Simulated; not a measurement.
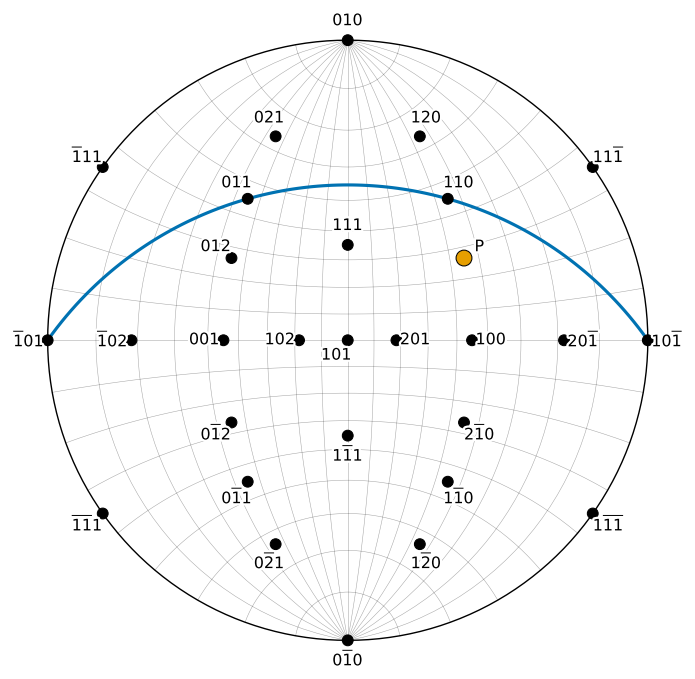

For Ca₃BiN, coordinates from a relaxation with the program, DFT PBE, scalar-relativistic, plane waves, PAW: stereographic projection of plane normals (upper hemisphere) centred on (1 0 1). The drawing is computed from the coordinates (standard cell, symmetry found to 0.002 Å).

a = 4.911 Å, b = 4.911 Å, c = 4.911 Å, α = 90.00°, β = 90.00°, γ = 90.00°.

Q: Index the pole marked P.

A: P is (2 1 0), 50.8° from the centre.

Q: Which zone does the coloured great circle trace?

A: The zone [1 −1 1]: its poles satisfy h − k + l = 0.

Q: What is the angle between the normals of (2 −1 0) and (−1 0 2), and what are their d_hkl = 1/|g|?

A: 113.6°; d = 2.196 Å and 2.196 Å.

Cost: the PBE cell relaxation behind this (5 atoms in its input) took 7.7 s on 2 threads of Intel Xeon Platinum 8375C (Ice Lake), with a peak memory of 0.5 GiB. The host was shared, and the program was a development build.
